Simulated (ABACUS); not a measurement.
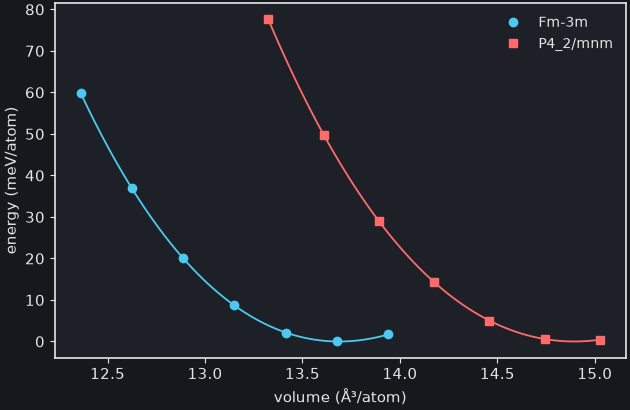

The picture above shows the energy against volume, with one curve for each structure, for PbO₂. Each energy curve has its own zero, so the curves don't rank the structures.

Method: DFT in plane waves or numerical atomic orbitals with pseudopotentials, no spin polarisation; energies at scaled volumes of the given cell, shape and fractions fixed, counted from the fit's minimum, third-order Birch-Murnaghan fit (ABACUS 3.10.1). Level: PBE.

- occupations: Fermi–Dirac
- smearing width: 0.05 eV
- potentials: PseudoDojo NC SR 0.4.1 PBE standard

Settings that differ: Fm-3m: density cutoff 5440 eV, wave cutoff 1360 eV, k mesh 9×9×9; P4_2/mnm: density cutoff 4570 eV, wave cutoff 1140 eV, k mesh 6×6×8.

The numbers behind the figure:

Fm-3m:
```
volume (Å³/atom)  energy (meV/atom)
           12.36              59.85
           12.62              36.89
           12.89              20.03
           13.15               8.67
           13.41               2.16
           13.68               0.02
           13.94               1.69
```

P4_2/mnm:
```
volume (Å³/atom)  energy (meV/atom)
           13.32              77.60
           13.61              49.83
           13.89              29.01
           14.18              14.30
           14.46               5.02
           14.74               0.58
           15.03               0.43
```

Caveats: home made orbitals (Fm-3m); spin-orbit coupling left out, heavy elements.

Timing: 16 timed runs behind this (PBE equation of state; inputs of 3 to 6 atoms) took 4.7 s to 7.8 min of wall time each (median 46 s), on 4 MPI ranks of AMD EPYC 7B13 (Zen 3) or Intel Xeon Platinum 8259CL (Skylake/Cascade Lake). Launch command: `OMP_NUM_THREADS=1 mpirun -np 4 abacus > log`. The hosts were shared with other jobs.
